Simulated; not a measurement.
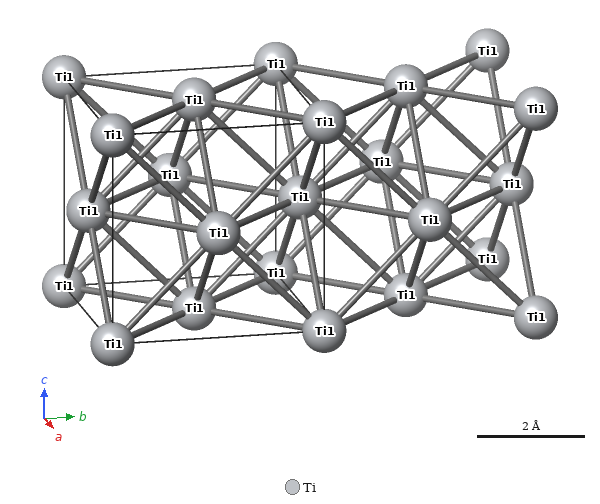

**Figure 1.** The structure (ball-and-stick view of the cell 4 times as large as that of the calculation, set on its symmetry axes, repeated 1 × 2 × 1, seen slightly off an axis; atoms are numbered from 1 in the order of the input). Near neighbours in the crystal (not all of them lie inside the picture): Ti has 12 Ti at 2.89 Å.

# Ti: a failed or faulty run and its cure

System: Ti (1 atom in the cell).
Method of the first run: DFT, PBEsol, plane waves, PAW, no spin polarisation.

The structure derives from an entry of the Crystallography Open Database. Some settings of this run were made unusual or wrong on purpose. Text and figures count atoms from 1; the logs count them from 0 in places.

The input, the first run:
```yaml
crystal:
  lattice:
    - [0.0, 2.0453006594, 2.0453006594]
    - [2.0453006594, 0.0, 2.0453006594]
    - [2.0453006594, 2.0453006594, 0.0]
  atoms:
    - { symbol: Ti, position: [0.0, 0.0, 0.0] }
basis:
  ecutwfc: 420
kpoints:
  mp_grid: { grid: [1, 1, 1] }
hamiltonian:
  xc: pbesol
scf:
  occupations: { method: fermi_dirac, width: 0.15 }
  max_iter: 60
output:
  forces: true
  eigenvalues: true
  stress: true
```

Command:
```bash
dft run input.yaml --threads 1 --pin off --max-ram 3072MiB --backend cpu --events-out ev --progress --plain --runs-dir out
```

Hardware: 1 thread of AMD EPYC (Zen 3), 64 GiB of memory available, shared host.

Output, shortened to warnings, some set-up lines, iterations and results (the first run):
```
Basis set: ecut = 420 eV, 331 PW (Γ), exchange–correlation on 40×40×40 points (8 copies of the dense FFT grid, shifted against one another)
Symmetry: 48 space group operations
k-points: 1
Initial density: superposition of atomic densities (neutral atoms: chi_scale 0, normalization atom), corrected by the library's trained network
[...]
SCF iter   1: F=—  HF=-2476.912955 eV  |F-HF|=—  |Δ(HF+E_count)|=         —  Δρ=5.16e-2  dr2=1.88e-1  ethr=1.77e-3  ⟨swp⟩=4.0  Hψ=49  notcnv=0
SCF iter   2: F=—  HF=-2476.867292 eV  |F-HF|=—  |Δ(HF+E_count)|=   4.57e-2  Δρ=2.06e-2  dr2=1.88e-2  ethr=1.56e-3  ⟨swp⟩=3.0  Hψ=23  notcnv=0
SCF iter   3: F=—  HF=-2476.870138 eV  |F-HF|=—  |Δ(HF+E_count)|=   2.85e-3  Δρ=5.37e-3  dr2=1.28e-3  ethr=1.57e-4  ⟨swp⟩=1.0  Hψ=10  notcnv=0
SCF iter   4: F=—  HF=-2476.870412 eV  |F-HF|=—  |Δ(HF+E_count)|=   2.74e-4  Δρ=1.59e-4  dr2=1.93e-6  ethr=1.07e-5  ⟨swp⟩=2.0  Hψ=14  notcnv=0
SCF iter   5: F=—  HF=-2476.870390 eV  |F-HF|=—  |Δ(HF+E_count)|=   2.18e-5  Δρ=1.19e-5  dr2=1.28e-8  ethr=1.61e-8  ⟨swp⟩=2.0  Hψ=17  notcnv=0
SCF iter   6: F=-2476.870390 eV  HF=-2476.870390 eV  |F-HF|=1.18e-11  |Δ(HF+E_count)|=  7.28e-10  Δρ=7.07e-7  dr2=3.38e-11  ethr=1.06e-10  ⟨swp⟩=1.0  Hψ=32  notcnv=0
SCF 1 converged in 6 iterations: F = -2476.870390 eV  dr2 = 3.38e-11
SCF converged after 6 iterations
Free energy (F): -2476.870390 eV
Harris-Foulkes:  -2476.870390 eV  (|F-HF|=1.18e-11)
Internal energy: -2476.297500 eV  (E = F + TS)
E sigma→0 (E₀):  -2476.583945 eV
Entropy (-TS):   -0.572890 eV (-572.890 meV/atom)
Fermi energy:    14.653056 eV
--- Per-component energies (eV) ---
  E_band       = -149.518075
  E_kinetic    = 272.861448
  E_local      = -816.565488  (includes V_loc(G=0)·N_el)
  E_nonlocal   = 12.382110
  E_hartree    = 339.355738
  E_xc         = -97.182360
  E_vxc        = -122.077304  (∫ρ·V_xc dr)
  E_paw        = -1025.242177  (= ΣΔE_a)
  E_vpaw       = -174.830323  (= ΣTr[D̂ρ^β])
  E_aug_tail   = 0.000106  (compensation charges beyond the density's cutoff)
  E_ewald      = -1162.046261
  E_core_change = 0.139384  (= ΣΔE_core)
  E_smearing   = -0.572890  (= −TS)
  E_closure    = 0.000000  (closes the sum)
  Σ components = -2476.870390   (vs F -2476.870390, Δ=0.00e0)
--- Forces (eV/Å), atoms counted from 1 ---
  atom   1  Ti     0.00000000     0.00000000    -0.00000000
  max |Σ_I F_I| component: 2.58e-26 eV/Å
--- Stress (GPa, compression-positive) ---
       56.461110      -0.000000       0.000000
       -0.000000      56.461110      -0.000000
        0.000000       0.000000      56.461110
  P = ⅓ Tr σ = 56.4611 GPa (564.611 kbar)
```

Diagnose this run and give a change of the input that cures it.

Answer. The input was spoiled on purpose: one k-point for a small cell (`kpoints.mp_grid.grid`). One point cannot sample the zone of a small cell. The program still converged; that alone doesn't make its numbers results for the intended system. Results are sensitive to the k-point mesh.

A run of the same system that converges differs from this input as follows (lines with − go, lines with + come):
```diff
-  mp_grid: { grid: [1, 1, 1] }
+  mp_grid: { grid: [20, 20, 20] }
-  max_iter: 60
```

Output, shortened to warnings, some set-up lines, iterations and results (the second run):
```
Basis set: ecut = 420 eV, 331 PW (Γ), exchange–correlation on 40×40×40 points (8 copies of the dense FFT grid, shifted against one another)
Symmetry: 48 space group operations
k-points: 256 of 8000
Initial density: superposition of atomic densities (neutral atoms: chi_scale 0, normalization atom), corrected by the library's trained network
[...]
SCF iter   1: F=—  HF=-2473.900560 eV  |F-HF|=—  |Δ(HF+E_count)|=         —  Δρ=6.32e-3  dr2=4.71e-3  ethr=1.77e-3  ⟨swp⟩=4.4  Hψ=13111  notcnv=0
SCF iter   2: F=—  HF=-2473.899061 eV  |F-HF|=—  |Δ(HF+E_count)|=   1.50e-3  Δρ=2.02e-3  dr2=4.05e-4  ethr=3.92e-5  ⟨swp⟩=3.0  Hψ=6694  notcnv=0
SCF iter   3: F=—  HF=-2473.898976 eV  |F-HF|=—  |Δ(HF+E_count)|=   8.50e-5  Δρ=1.03e-3  dr2=4.59e-5  ethr=3.38e-6  ⟨swp⟩=2.9  Hψ=4621  notcnv=0
SCF iter   4: F=—  HF=-2473.898998 eV  |F-HF|=—  |Δ(HF+E_count)|=   2.19e-5  Δρ=9.81e-5  dr2=5.18e-7  ethr=3.82e-7  ⟨swp⟩=1.0  Hψ=2560  notcnv=0
SCF iter   5: F=-2473.898998 eV  HF=-2473.898998 eV  |F-HF|=2.49e-9  |Δ(HF+E_count)|=   1.76e-7  Δρ=7.67e-6  dr2=7.02e-9  ethr=4.32e-9  ⟨swp⟩=1.8  Hψ=2885  notcnv=0
SCF iter   6: F=-2473.898998 eV  HF=-2473.898998 eV  |F-HF|=6.78e-11  |Δ(HF+E_count)|=  3.97e-10  Δρ=1.11e-6  dr2=1.58e-10  ethr=5.85e-11  ⟨swp⟩=1.7  Hψ=7797  notcnv=0
SCF 1 converged in 6 iterations: F = -2473.898998 eV  dr2 = 1.58e-10
SCF converged after 6 iterations
Free energy (F): -2473.898998 eV
Harris-Foulkes:  -2473.898998 eV  (|F-HF|=6.78e-11)
Internal energy: -2473.775706 eV  (E = F + TS)
E sigma→0 (E₀):  -2473.837352 eV
Entropy (-TS):   -0.123292 eV (-123.292 meV/atom)
Fermi energy:    13.375926 eV
--- Per-component energies (eV) ---
  E_band       = -154.245067
  E_kinetic    = 272.645626
  E_local      = -805.247441  (includes V_loc(G=0)·N_el)
  E_nonlocal   = 9.506068
  E_hartree    = 330.480831
  E_xc         = -96.698388
  E_vxc        = -121.503002  (∫ρ·V_xc dr)
  E_paw        = -1022.555629  (= ΣΔE_a)
  E_vpaw       = -170.608429  (= ΣTr[D̂ρ^β])
  E_aug_tail   = 0.000104  (compensation charges beyond the density's cutoff)
  E_ewald      = -1162.046261
  E_core_change = 0.139384  (= ΣΔE_core)
  E_smearing   = -0.123292  (= −TS)
  E_closure    = 0.000000  (closes the sum)
  Σ components = -2473.898998   (vs F -2473.898998, Δ=0.00e0)
--- Forces (eV/Å), atoms counted from 1 ---
  atom   1  Ti    -0.00000000     0.00000000    -0.00000000
  max |Σ_I F_I| component: 5.55e-32 eV/Å
--- Stress (GPa, compression-positive) ---
       -2.159741       0.000000       0.000000
        0.000000      -2.159741       0.000000
        0.000000      -0.000000      -2.159741
  P = ⅓ Tr σ = -2.1597 GPa (-21.597 kbar)
```

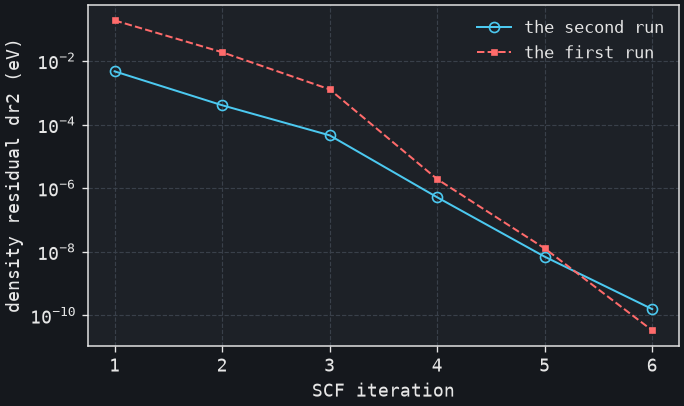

**Figure 2.** Convergence of the two runs: density residual dr2 against the SCF iteration. The second run takes 6 iterations in all, and the first run takes 6.

The two runs side by side:

```csv
quantity,the first run,the second run
outcome,converged,converged
free energy per atom (eV),−2476.8704,−2473.8990
"energy per atom, smearing taken to zero (eV)",−2476.5839,−2473.8374
gap on the mesh (eV),0.00,0.00
pressure (GPa),56.46,−2.16
largest force (eV/Å),0.000,0.000
SCF iterations,6,6
irreducible k-points,1,256
plane waves at Γ,331,331
```

The free energy of the second run is 2971.4 meV per atom higher, which comes mainly from the change of mesh; a solver setting shouldn't move a converged energy. The pressure goes from 56.46 to −2.16 GPa. The number of SCF iterations is the same. The irreducible k-points go from 1 to 256.

Notes on the second run: Results are sensitive to the k-point mesh.

Time and hardware: of two timed runs behind this, the shorter took 0.32 s of wall time and the longer 3.4 s, on one thread of AMD EPYC 7R43 (Zen 3). Among them: PBEsol single point, 3.4 s. The machines were shared, and the program was a development build.
